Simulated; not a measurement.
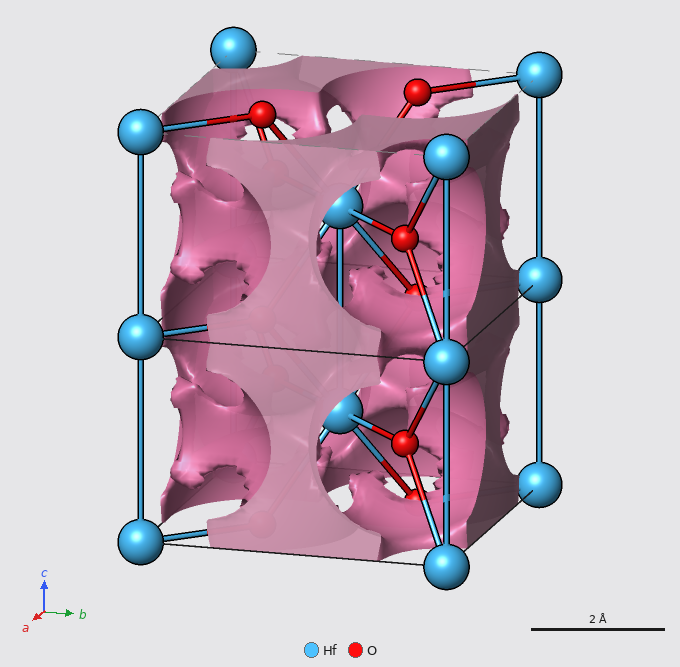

The pink surface encloses the points that the centre of a probe sphere of radius 0.20 Å can occupy in HfO2 in space group P4_2/mnm, computed on a grid of about 0.13 Å (1×1×2 cells shown, view slightly off an axis; pale faces close the region where the box cuts it).

Hard-sphere model; Shannon crystal radii (six-coordinate where tabulated): Hf 0.85 Å, O 1.26 Å.

The cell is taken from the input geometry of an electronic-structure calculation (not necessarily at equilibrium).

```cif
data_structure
_symmetry_space_group_name_H-M 'P 1'
_symmetry_Int_Tables_number 1
_cell_length_a 4.8135
_cell_length_b 4.8135
_cell_length_c 3.2054
_cell_angle_alpha 90.000
_cell_angle_beta 90.000
_cell_angle_gamma 90.000
_cell_volume 74.27
loop_
_atom_site_label
_atom_site_type_symbol
_atom_site_fract_x
_atom_site_fract_y
_atom_site_fract_z
_atom_site_occupancy
Hf1 Hf 0.50000 0.50000 0.50000 1
Hf2 Hf 0.00000 0.00000 0.00000 1
O1 O 0.69496 0.30504 0.00000 1
O2 O 0.80504 0.80504 0.50000 1
O3 O 0.19496 0.19496 0.50000 1
O4 O 0.30504 0.69496 0.00000 1
```

Is the space open to the probe made of pockets or channels?

Where they connect, they form a three-dimensional network.

What share of the cell can the probe's centre reach?

About 23 % of the volume (17 Å³ of 74.3 Å³).

Give the largest included and the largest free sphere.

The largest sphere that fits anywhere has a diameter of 1.32 Å; the largest that can travel through the crystal, about 1.1 Å.

How does the connectivity change as the probe shrinks?

Below a radius of about 0.57 Å the space forms one-dimensional channels along [001]. Below a radius of about 0.49 Å the space forms a three-dimensional network. These are grid estimates, good to about 0.05 Å.

Run time: the PBEsol single point behind this (18 atoms in its input) needed 8 s (wall time) on 4 threads of Arm Neoverse N1, with a peak memory of 0.82 GiB. The command was `dft run input.yaml --threads 4 --pin off --max-ram 5120MiB --backend cpu --events-out ev --progress --plain --runs-dir out`. The host was shared, and the program was a development build.
